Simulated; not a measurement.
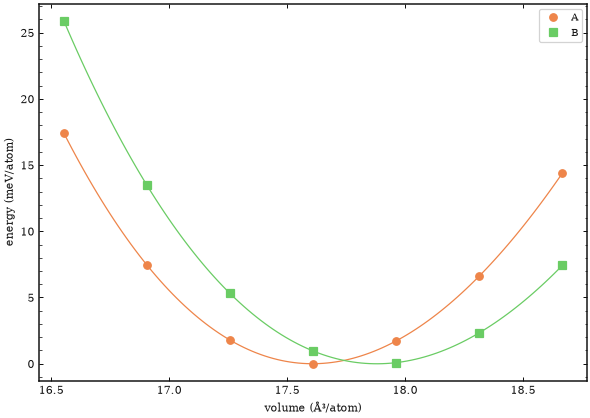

The figure compares two calculations of the energy against volume, each curve from its own zero. The first is for MgS, space group Fm-3m (No. 225).

The cell holds 2 atoms.

How it was computed, with an electronic-structure code: plane-wave DFT, no spin polarisation; energies at scaled volumes of the given cell, shape and fractions fixed, counted from the fit's minimum, third-order Birch-Murnaghan fit. Level: PBE.

| setting | value |
| --- | --- |
| k mesh | 9×9×9 |
| occupations | Fermi–Dirac |
| smearing width | 0.05 eV |
| potentials | built-in PAW |
| wave cutoff | 420 eV |
| density cutoff | 1680 eV |

In the second, the level changes from PBE to r2SCAN. The second calculation uses wave cutoff 500.0 eV.

> Which of A and B is the second calculation, and what did the change do?

A. The equilibrium volume falls from 17.88 to 17.61 Å³/atom (−1.5 %) and the bulk modulus rises from 74.0 to 79.8 GPa (+7.8 %).

V0 and the bulk modulus come from third-order Birch–Murnaghan fits.

Cost: 16 timed runs behind this (inputs of 2 atoms) took 0.56 to 23 s of wall time each (median 2.4 s), on 1 to 2 threads of Arm Neoverse V1 or Intel Xeon at 2.3 GHz. The hosts were shared, so the times are rough. The program was a development build.
